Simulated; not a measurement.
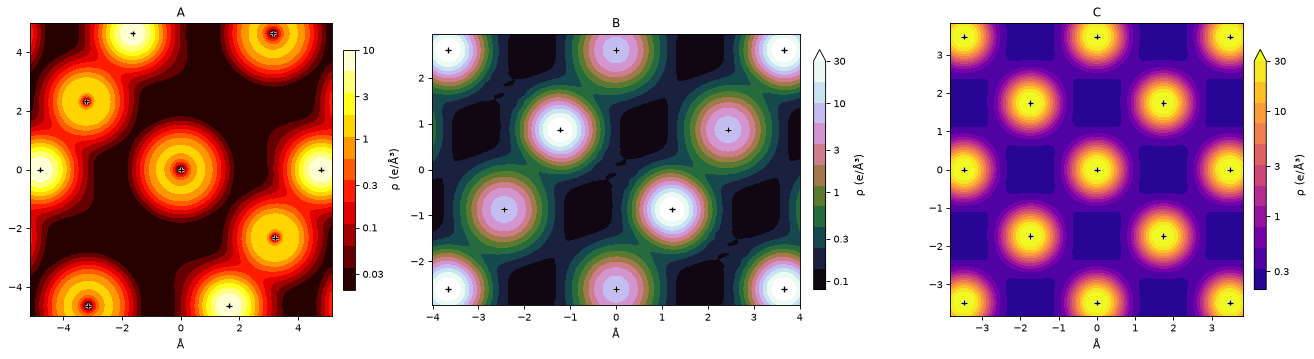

The valence pseudo-density of 3 systems, each on a plane through atoms (crosses mark nuclei in the plane).

Theory: Kohn-Sham DFT of a periodic cell, PBE, built-in PAW.

System 1: CsPbCl3, the (111) plane of the conventional cell. Space group Cmmm.

System 2: Ni, the (001) plane of the conventional cell. Space group Fm-3m; a cell that goes back to a database of computed crystals (as listed there, or changed since), not necessarily the ambient phase; computed pressure about 38 GPa in this cell; spin-polarised.

```
CELL_PARAMETERS angstrom
3.47515 0.00000 0.00000
0.00000 3.47515 0.00000
0.00000 0.00000 3.47515
ATOMIC_POSITIONS crystal
Ni 0.00000 0.00000 0.00000
Ni 0.50000 0.50000 0.00000
Ni 0.50000 0.00000 0.50000
Ni 0.00000 0.50000 0.50000
```

System 3: CoO, the (110) plane of the conventional cell. Space group R-3m; a cell that goes back to a database of computed crystals (as listed there, or changed since), not necessarily the ambient phase; spin-polarised.

```yaml
crystal:
  lattice:
    - [3.01094, 0.00000, 0.00000]
    - [-1.50547, 2.60755, 0.00000]
    - [0.00000, 0.00000, 7.31978]
  atoms:
    - { symbol: Co, position: [0.00000, 0.00000, 0.00000] }
    - { symbol: Co, position: [0.66667, 0.33333, 0.33333] }
    - { symbol: Co, position: [0.33333, 0.66667, 0.66667] }
    - { symbol: O, position: [0.33333, 0.66667, 0.16667] }
    - { symbol: O, position: [0.00000, 0.00000, 0.50000] }
    - { symbol: O, position: [0.66667, 0.33333, 0.83333] }
```

> Match each panel to its system.

Panel A is system 1, CsPbCl3: the plane holds Pb, Cs and Cl. Pb–Cl (2.80 Å): the density is about 0.26 e/Å³ at the midpoint. Panel B is system 3, CoO: the plane holds Co and O. Co–O (2.12 Å): ρ is about 0.42 e/Å³ halfway. Panel C is system 2, Ni: the plane holds Ni. Ni–Ni (2.46 Å): ρ at the midpoint is about 0.36 e/Å³.

Wall time of the runs: PBE relaxation (5 atoms), 2.1 s; PBE single point (2 runs), 0.57 to 6.2 s each. They ran on 2 threads of Intel Xeon 6975P-C (Granite Rapids) or Intel Xeon Platinum 8488C (Sapphire Rapids). Launch command: `dft run input.yaml --threads 2 --pin off --max-ram 5632MiB --backend cpu --events-out ev --progress --plain --runs-dir out`. The times give a sense of scale, and aren't a controlled comparison. The hosts were shared with other jobs. The program was a development build.
